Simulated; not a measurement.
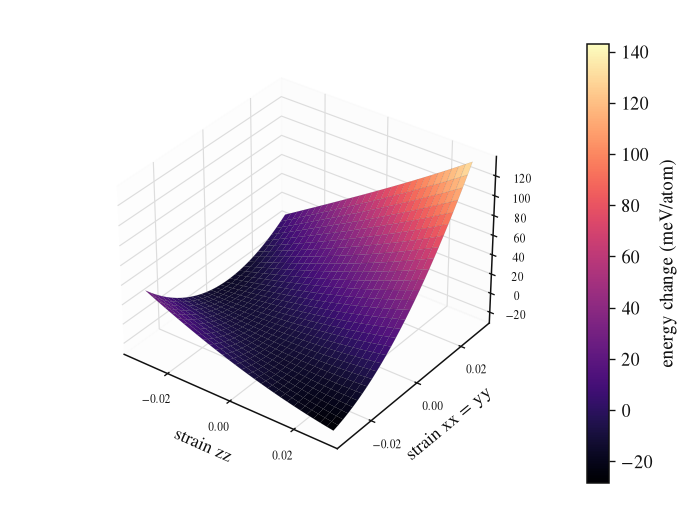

The picture above shows the map of the energy change over strain zz and strain xx = yy.

Method: biaxial strain in the xy plane and strain along z of a crystal, fractional coordinates fixed, by plane-wave density functional theory with PAW datasets, free energies less that of the undisturbed cell, pressure positive in compression. Level: PBEsol, no spin polarisation.

For which of these solids was it computed?
A. W, Fm-3m (No. 225), 16.7 Å³/atom
B. Ta, Fm-3m (No. 225), 18.8 Å³/atom
C. Sn, Im-3m (No. 229), 27.2 Å³/atom

Answer. B, Ta: energy change from −29 meV/atom to 143 meV/atom. The others give: Sn, energy change from −10.06 meV/atom to 58.51 meV/atom; W, energy change from −58 meV/atom to 217 meV/atom.

For Sn, limits of the calculation: reference crystal is not relaxed.

For Ta, limits of the calculation: reference crystal is not relaxed.

For W, limits of the calculation: reference crystal is not relaxed.

Time and hardware: 75 of the runs behind this (PBEsol single point) took 2.9 to 25 s of wall time each (median 14 s), on one thread of various Arm Neoverse and Intel Xeon processors. The hosts were shared with other jobs. The program was a development build.
